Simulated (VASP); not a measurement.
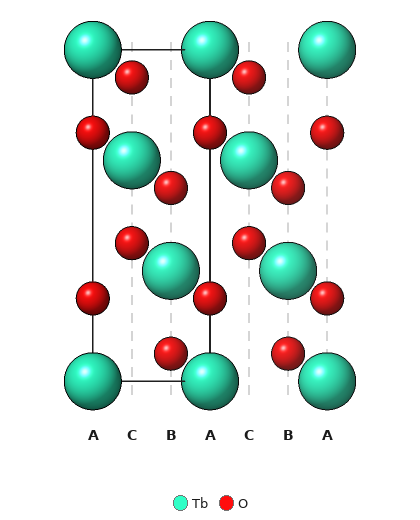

Projection along an edge of the hexagonal mesh, stacking direction [111] upwards. The dashed lines mark the three columns A (0, 0), B (1/3, 2/3) and C (2/3, 1/3). The box is the hexagonal cell of the face-centred cubic lattice. The sequence starts with the first layer at or above the cell's origin.

TbO2. Coordinates: an entry of the Crystallography Open Database, as set up for an electronic-structure calculation.

**List the layers of one repeat.**

Tb(A) – O(B) – O(A) – Tb(B) – O(C) – O(B) – Tb(C) – O(A) – O(C) (nine layers in 9.04 Å).

Heights of the layers:

```tsv
layer	atoms (column)	height (Å)	to next (Å)
1	Tb(A)	0.00	0.75
2	O(B)	0.75	1.51
3	O(A)	2.26	0.75
4	Tb(B)	3.01	0.75
5	O(C)	3.77	1.51
6	O(B)	5.27	0.75
7	Tb(C)	6.03	0.75
8	O(A)	6.78	1.51
9	O(C)	8.29	0.75
```

The PBE single point behind this (3 atoms in its input) needed 3.8 min on one MPI rank of Intel Xeon 6975P-C (Granite Rapids). The command was `mpirun -np 1 vasp_std > vasp.out`. The host was shared with other jobs, which can slow a run.
